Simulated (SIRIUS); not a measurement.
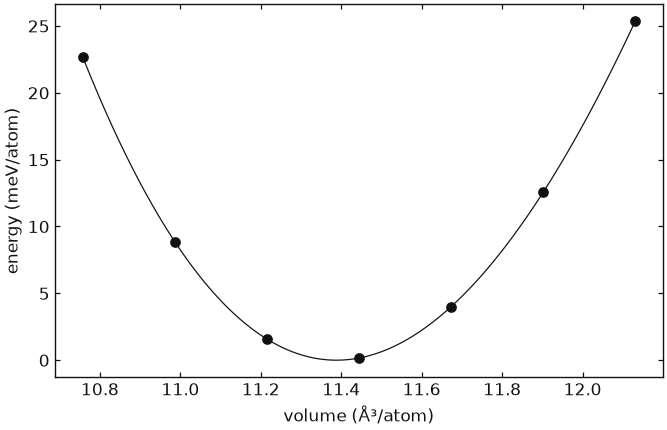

The plot gives the computed energy against volume for GaN, space group F-43m (No. 216).

Structure:
```xyz
2
Lattice="0.0000 2.2535 2.2535 2.2535 0.0000 2.2535 2.2535 2.2535 0.0000" Properties=species:S:1:pos:R:3 pbc="T T T"
Ga    0.0000    0.0000    0.0000
N     1.1268    1.1268    1.1268
```

Method: plane-wave DFT, no spin polarisation; energies at scaled volumes of the given cell, shape and fractions fixed, counted from the fit's minimum, third-order Birch-Murnaghan fit (SIRIUS 7.12.0). Level: PBEsol.

```
       setting                          value
        k mesh                       10×10×10
   occupations                    Fermi–Dirac
smearing width                        0.05 eV
    potentials  dojo sr pbesol 0.4.1 standard
   wave cutoff                        1152 eV
density cutoff                        4606 eV
```

This calculation gives: equilibrium volume 11.39 Å³/atom and bulk modulus 188 GPa.

Now Ga is replaced by Ru on all its sites, which gives RuN in the same structure. How do these quantities change?

The equilibrium volume hardly changes (11.39 and 11.42 Å³/atom) and the bulk modulus rises from 188 to 290 GPa (+54 %).

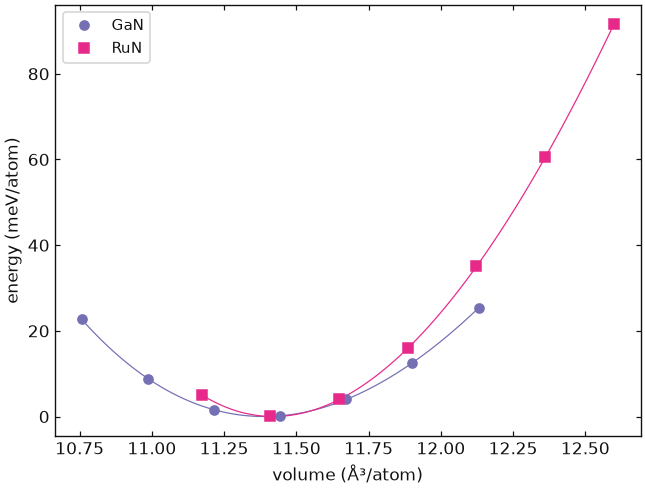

The two results together.

V0 and the bulk modulus come from third-order Birch–Murnaghan fits.

Timing: of two timed runs behind this (PBEsol equation of state; inputs of 2 atoms), the shorter took 2.8 min of wall time and the longer 4.1 min, on one thread of Arm Neoverse V2 or Intel Xeon Platinum 8488C (Sapphire Rapids). The hosts were shared, so the times are rough.
